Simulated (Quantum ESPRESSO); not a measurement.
## PrBi: 7 runs along one coordinate

System: PrBi (2 atoms in the cell).
Method: Kohn-Sham DFT of a periodic cell, rev-vdW-DF2, SSSP 1.3 efficiency PBE, spin-polarised (Quantum ESPRESSO 7.5).

The 7 runs differ only in the geometry, by an even scaling of the cell at fixed fractional positions. The structure derives from an entry of the Crystallography Open Database.

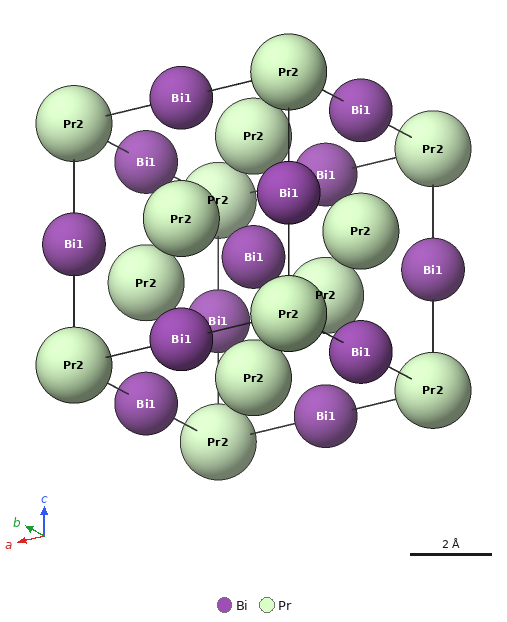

Figure 1. The structure of run 4 (spheres-only view of the cell 4 times as large as that of the calculation, set on its symmetry axes, seen at an oblique angle; atoms are numbered from 1 in the order of the input).

## Input of run 4
```
&CONTROL
  calculation = 'scf'
  prefix = 'pwscf'
  outdir = './tmp'
  pseudo_dir = './pseudo'
  tprnfor = .true.
  tstress = .true.
  disk_io = 'nowf'
/
&SYSTEM
  ibrav = 0
  nat = 2
  ntyp = 2
  ecutwfc = 55
  ecutrho = 440
  nbnd = 24
  input_dft = 'vdw-df2-b86r'
  occupations = 'smearing'
  smearing = 'fd'
  degauss = 0.00367493
  nspin = 2
  starting_magnetization(1) = 0
  starting_magnetization(2) = 0.1538
/
&ELECTRONS
  conv_thr = 4d-10
  electron_maxstep = 120
  mixing_beta = 0.3
/
ATOMIC_SPECIES
Bi   208.9804 Bi_pbe_v1.uspp.F.UPF
Pr   140.9077 Pr.paw.z_13.atompaw.wentzcovitch.v1.2.upf
CELL_PARAMETERS angstrom
   0.0000000000    3.2240000000    3.2240000000
   3.2240000000    0.0000000000    3.2240000000
   3.2240000000    3.2240000000    0.0000000000
ATOMIC_POSITIONS crystal
Bi     0.5000000000    0.5000000000    0.5000000000
Pr     0.0000000000    0.0000000000    0.0000000000
K_POINTS automatic
4 4 4 0 0 0
```

Command:
```bash
OMP_NUM_THREADS=1 pw.x -in pw.in > pw.out
```

Run 3 differs from it as follows:
```diff
-   0.0000000000    3.2240000000    3.2240000000
-   3.2240000000    0.0000000000    3.2240000000
-   3.2240000000    3.2240000000    0.0000000000
+   0.0000000000    3.2023617641    3.2023617641
+   3.2023617641    0.0000000000    3.2023617641
+   3.2023617641    3.2023617641    0.0000000000
```

## Results, with one run withheld

| run | volume per atom (Å³) | free energy per atom, from the lowest run given (meV) | pressure (GPa) |
| --- | --- | --- | --- |
| 1 | 31.500 | 29.52 | 4.04 |
| 2 | 32.170 | 15.04 | 2.75 |
| 3 | 32.841 | ? | ? |
| 4 | 33.511 | 0.84 | 0.60 |
| 5 | 34.181 | 0.00 | −0.30 |
| 6 | 34.851 | 2.69 | −1.12 |
| 7 | 35.521 | 8.66 | −1.85 |

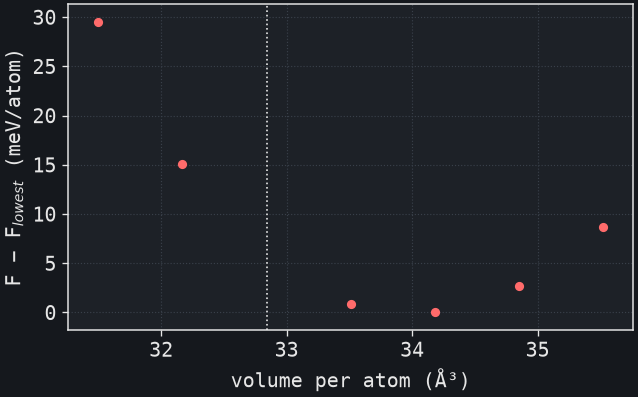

Figure 2. Free energy per atom of the runs given; the dotted line marks run 3.

Fit the runs given and predict run 3.

A cubic polynomial in V^(−2/3) (the Birch–Murnaghan form), fitted to the 6 runs given, misses them by at most 0.04 meV per atom. With x = V^(−2/3) − 0.09609 Å⁻², it reads F = 0.58511 + 1877.4 x + 1.19e+06 x² + 5.651e+06 x³ (meV per atom). At run 3 it gives 5.67 meV per atom, and the run itself gives 5.74. The slope of the fit gives a pressure −dF/dV of 1.68 GPa there, and the run prints 1.61 GPa. The two needn't agree exactly: the fit is approximate, and the printed stress carries an error of its own. The fit has its minimum at 33.993 Å³ per atom, where V d²F/dV² gives 44.8 GPa: the bulk modulus at this level, since symmetry fixes the shape and the positions.

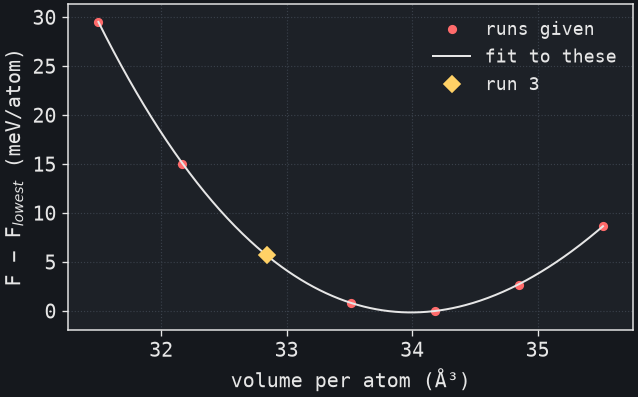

Figure 3. The fit and the withheld run.

## Some lines of the output (run 3)
```
[...]
     total energy              =    -690.77282483 Ry
     total energy              =    -690.77275109 Ry
     total energy              =    -690.77279970 Ry
     total energy              =    -690.77281555 Ry
     total energy              =    -690.77284353 Ry
     total energy              =    -690.77285335 Ry
     total energy              =    -690.77285329 Ry
     total energy              =    -690.77285360 Ry
     total energy              =    -690.77285359 Ry
     the Fermi energy is    11.1225 ev
!    total energy              =    -690.77285360 Ry
     The total energy is F=E-TS. E is the sum of the following terms:
     Computing stress (Cartesian axis) and pressure
          total   stress  (Ry/bohr**3)                   (kbar)     P=       16.14
```

Notes: Also noted for this run: potentials made for another functional. Notes on the run: negative rho. Points of doubt noted for this run: coarse mesh; potentials made for another functional. Spin–orbit coupling is left out, which matters for Bi.

Timing: 7 timed runs behind this (rev-vdW-DF2 single point; inputs of 2 atoms) took 3.1 to 4.1 min of wall time each (median 3.5 min), on one thread of Arm Neoverse V1. The hosts were shared with other jobs.
